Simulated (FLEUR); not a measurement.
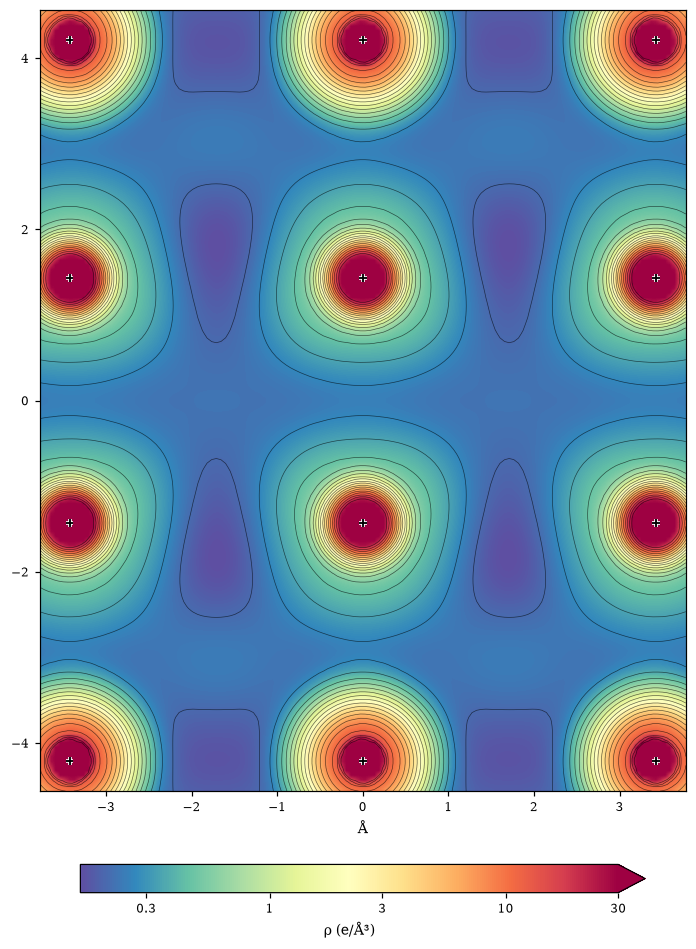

The electron density on a plane through atoms (crosses mark nuclei in the plane).

Computed with FLEUR, Kohn-Sham DFT of a periodic cell, PBEsol, all-electron.

Candidates:
A. TiSi$_{2}$, a = 2.95 Å, b = 3.42 Å, c = 8.42 Å, α = 90.00°, β = 90.00°, γ = 90.00°. Space group Immm; a structure from a database of computed crystals, not necessarily the ambient phase.
B. MnSe, a = 5.82 Å, b = 5.82 Å, c = 5.82 Å, α = 90.00°, β = 90.00°, γ = 90.00°. Space group F-43m; spin-polarised.
C. CoO, a = 4.26 Å, b = 4.26 Å, c = 4.26 Å, α = 90.00°, β = 90.00°, γ = 90.00°. Space group Fm-3m; spin-polarised.

Which candidate gave the map?

Answer. Candidate A: TiSi$_{2}$ on the (100) plane of the conventional cell, which holds Ti and Si. Ti–Si (2.78 Å): ρ is about 0.27 e/Å³ halfway.

Timing: 3 timed runs behind this (PBEsol single point; inputs of 2 to 3 atoms) took 2.9 to 15 min of wall time each, on one thread of Arm Neoverse V1 or Intel Xeon Platinum 8488C (Sapphire Rapids). The hosts were shared with other jobs, which can slow a run.
